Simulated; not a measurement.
The coordinates of a crystal:

```cif
data_structure
_symmetry_space_group_name_H-M 'P 1'
_symmetry_Int_Tables_number 1
_cell_length_a 3.8695
_cell_length_b 3.8695
_cell_length_c 4.9268
_cell_angle_alpha 90.000
_cell_angle_beta 90.000
_cell_angle_gamma 120.000
_cell_volume 63.89
loop_
_atom_site_label
_atom_site_type_symbol
_atom_site_fract_x
_atom_site_fract_y
_atom_site_fract_z
_atom_site_occupancy
Si1 Si 0.33333 0.66667 0.50000 1
Si2 Si 0.66667 0.33333 0.00000 1
Ni1 Ni 0.00000 0.00000 0.72717 1
Ni2 Ni 0.00000 0.00000 0.27283 1
Ni3 Ni 0.33333 0.66667 0.00000 1
Ni4 Ni 0.66667 0.33333 0.50000 1
```

Say what kind of structure these coordinates give.

Answer. Formula: SiNi2. Space group: P-6m2 (No. 187). Lattice: primitive hexagonal. The cell has 6 atoms, namely 2 Si, 4 Ni.

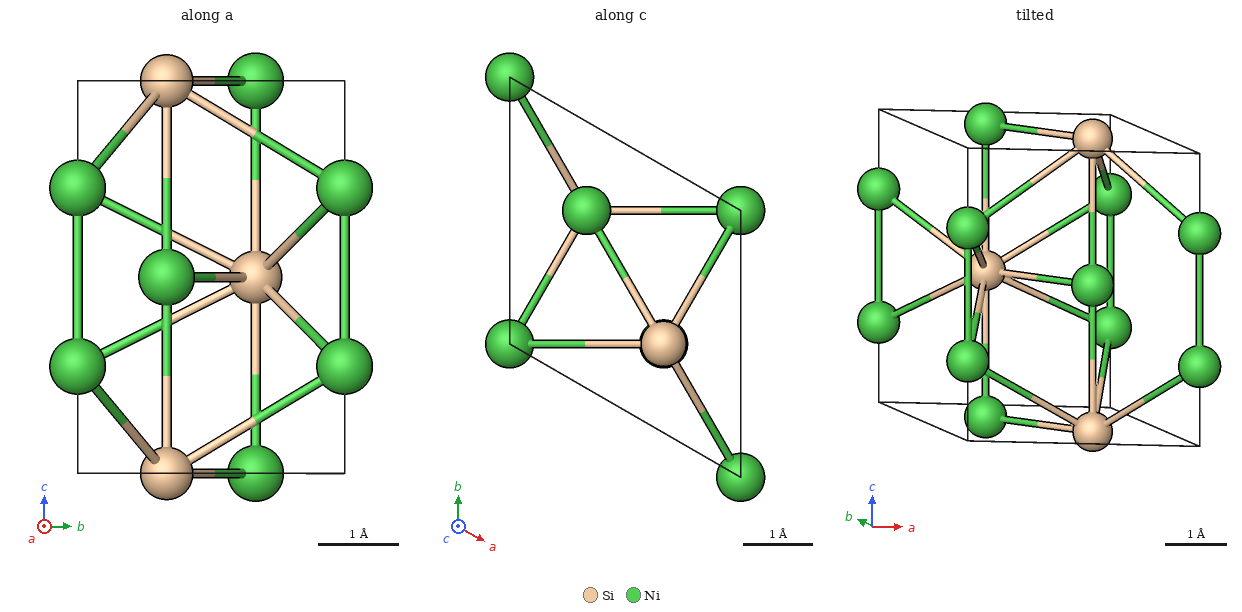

The figure gives a ball-and-stick picture of the atoms, viewed along the a axis, along the c axis and slightly off an axis. The frame is the conventional unit cell; atoms at its boundary are shown with their periodic copies.

The cell started as a structure as deposited in the Crystallography Open Database. The cell was then strained or its atoms displaced on purpose. An electronic-structure calculation with the program was run on it.

At this level of theory the run's own cell isn't at rest (force components up to 2.5 eV/Å), so its distances can differ from those at equilibrium, the more so the softer the solid.

The r2SCAN single point behind this (6 atoms in its input) took 28 s on 2 threads of virtual AMD Turin (Zen 5), with a peak memory of 0.7 GiB. The command was `dft run input.yaml --threads 2 --pin off --max-ram 5120MiB --backend cpu --events-out ev --progress --plain --runs-dir out`. The host was shared with other jobs. The program was a development build.
